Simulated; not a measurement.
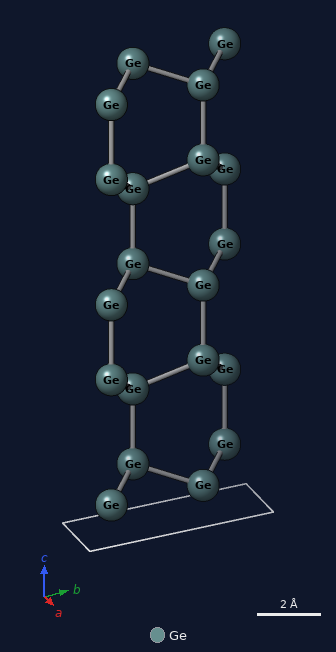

The starting point is a (0 0 1) slab of Ge as cut from the relaxed bulk. A ball-and-stick model of the 1 × 2 repeat of the cell, outlined in the plane, without the vacuum, seen slightly off an axis.

All numbers below come from DFT PBEsol, scalar-relativistic, plane waves, PAW. Set-up: plane-wave cutoff 420 eV; occupations gaussian; smearing width 0.1 eV; no spin polarisation. The k-mesh is chosen for each cell (9×9×6, 9×9×1).

Change: The atoms of the slab are relaxed at the bulk's in-plane cell.

Question: What does the calculation give for the changed structure?

Answer: The surface energy (mean of the two faces) falls from 1.27 to 1.26 J/m². The top spacing, between the Ge and Ge planes, goes from 0.83 to 0.81 Å (−1.9 %), the bottom one (Ge to Ge) from 0.83 to 0.81 Å (−1.9 %). The work function of the top face goes from 4.77 to 4.75 eV. The cell stays as it was. The largest moves relative to the structure's centre, 0.050 Å, are those of Ge atoms. Some distances before and after: Ge–Ge 2.468 → 2.465 to 2.497 Å, Ge–Ge 2.452 → 2.447 to 2.461 Å.

Wall times, where recorded: PBEsol single point (2 runs, 4 to 10 atoms), 7.3 to 53 s each; PBEsol relaxation (10 atoms), 1.9 min. They ran on one thread of Intel Xeon Platinum 8175M (Skylake/Cascade Lake). The times give a sense of scale, and aren't a controlled comparison. The hosts were shared, so the times are rough. The program was a development build.
